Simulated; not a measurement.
System: Ru (space group P6_3/mmc).

Method: plane-wave DFT, no spin polarisation; energies at scaled volumes of the given cell, shape and fractions fixed, counted from the fit's minimum, third-order Birch-Murnaghan fit. All runs: no spin polarisation.

- k mesh: 11×11×6
- occupations: Fermi–Dirac
- smearing width: 0.05 eV
- potentials: built-in PAW

Settings that differ: r2SCAN + D3(BJ): density cutoff 2000 eV, wave cutoff 500 eV; PBE: density cutoff 1680 eV, wave cutoff 420 eV.

What does the calculation give for the pressure against volume, with one curve for each functional? The cases: r2SCAN + D3(BJ); PBE.

The fitted equilibrium volumes, smallest first, are r2SCAN + D3(BJ) 13.352, PBE 13.769 Å³/atom. The fitted bulk moduli, smallest first, are PBE 311.8, r2SCAN + D3(BJ) 347.7 GPa. For r2SCAN + D3(BJ), the pressure falls from 17.59 GPa at volume 12.76 Å³/atom to −21.71 GPa at 14.39 Å³/atom, and changes sign near 13.35 Å³/atom. For PBE, the pressure falls from 28.49 GPa at volume 12.76 Å³/atom to −12.34 GPa at 14.39 Å³/atom, and changes sign near 13.77 Å³/atom.

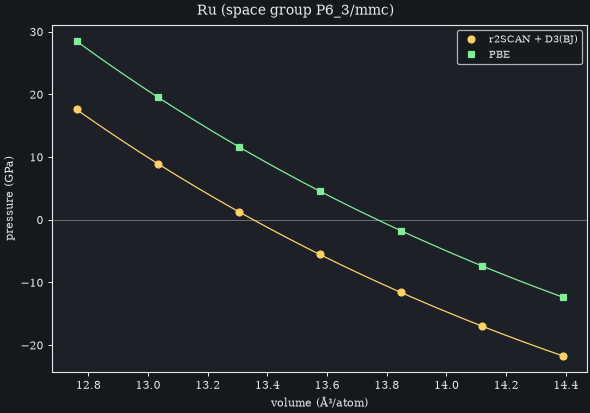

Note: the atomic fractions, and in a volume scan the shape, are frozen while scaling, which makes layered, chain and framework solids too stiff.

Wall-clock times with 2 atoms in the input: PBE single point (7 runs), 0.6 to 0.84 s each; r2SCAN+D3(BJ) single point (7 runs), 1.3 to 1.7 s each; PBE equation of state, 4.9 s; r2SCAN+D3(BJ) equation of state, 9.8 s. They ran on 2 threads of Intel Xeon Platinum 8488C (Sapphire Rapids). This isn't a like-for-like benchmark. The hosts were shared, so the times are rough. The program was a development build.
